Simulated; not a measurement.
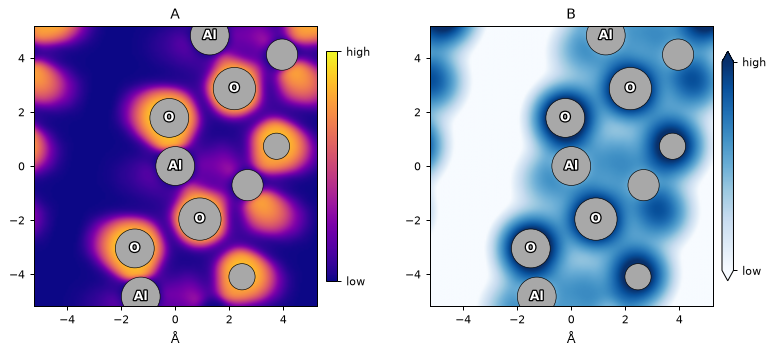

Al2O3: 2 fields on the (111) plane of the conventional cell, with unlabelled colour scales. Grey discs cover the atomic cores.

Space group P-6m2; a cell that goes back to a database of computed crystals (as listed there, or changed since), not necessarily the ambient phase.

Level of theory: DFT PBE+D3(BJ), scalar-relativistic, plane waves, PAW.

Q: Which field does each panel show? The fields are: electron localisation function and valence pseudo-density.

A: Panel A: electron localisation function. Panel B: valence pseudo-density. From the grid: Al–O (1.80 Å): ρ at the midpoint is about 0.74 e/Å³; the ELF peaks at about 0.85 in the valence shell of O, 0.7 Å from its nucleus, and is about 0.85 at the midpoint.

Cost: the PBE+D3(BJ) single point behind this (5 atoms in its input) took 17 s on one thread of Intel Xeon at 2.5 GHz (Skylake/Cascade Lake), with a peak memory of 0.38 GiB. The host was shared with other jobs. The program was a development build.
